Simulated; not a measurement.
System Bi2TeSe2 (space group R-3m, No. 166); source of the atomic positions: a calculation's input that goes back to an entry of the Crystallography Open Database (an earlier step may have relaxed or displaced it).

```
Bi Te Se
1.0
     4.18300    0.00000    0.00000
    -2.09150    3.62259    0.00000
     0.00000    0.00000   29.13699
Bi Te Se
6 3 6
Cartesian
  0.0000 2.4151 1.8859
  0.0000 2.4151 7.8264
  0.0000 0.0000 11.5983
  0.0000 0.0000 17.5387
  2.0915 1.2075 21.3106
  2.0915 1.2075 27.2510
  0.0000 0.0000 0.0000
  2.0915 1.2075 9.7123
  0.0000 2.4151 19.4247
  0.0000 0.0000 6.1654
  2.0915 1.2075 3.5469
  2.0915 1.2075 15.8777
  0.0000 2.4151 13.2593
  0.0000 2.4151 25.5900
  0.0000 0.0000 22.9716
```

Bonds are taken as Bi–Se below 3.3 Å and Bi–Te below 3.4 Å; no other contact counts. The graph is simplified in the usual way: terminal and isolated atoms are pruned, two-connected atoms become edges.

What net does this leave?

The result is a trinodal (3,6,6)-connected, two-periodic (layers) net: Se is a 3-connected node; Bi is a 6-connected node; Te is a 6-connected node, in the ratio 2:2:1. The layers lie parallel to (001).

```csv
node,links,point symbol,coordination sequence
Se,3,4³,3 12 19 39 30
Bi,6,4⁹·6⁶,6 12 28 24 45
Te,6,4¹²·6³,6 18 18 36 30
```

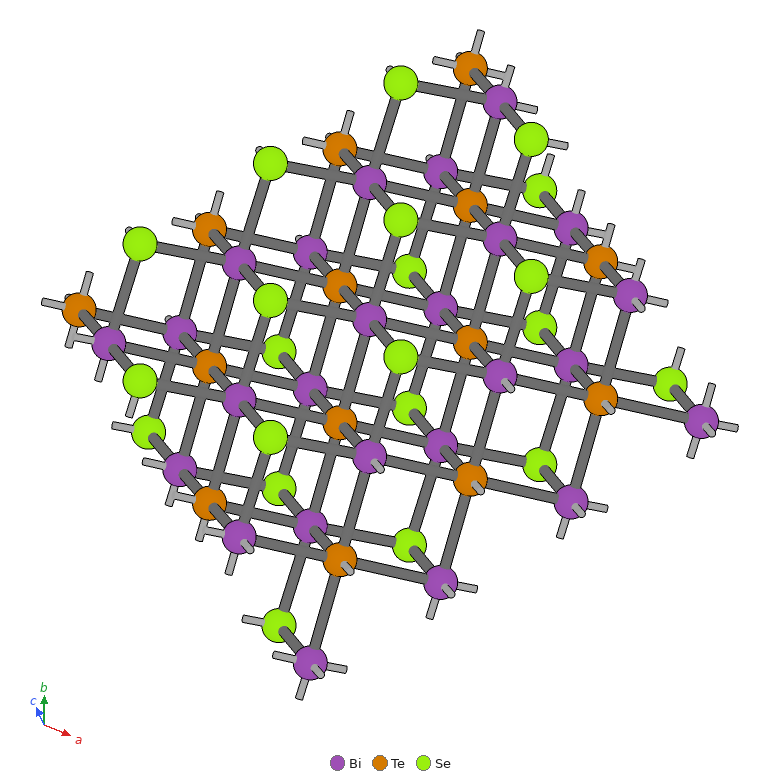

Nodes are coloured by element. One layer is drawn. Edges to nodes outside the piece are drawn as stubs.

Time and hardware: the calculation behind this (5 atoms in its input) took 82 s (wall time) on 2 threads (processor not recorded). The program was a development build.
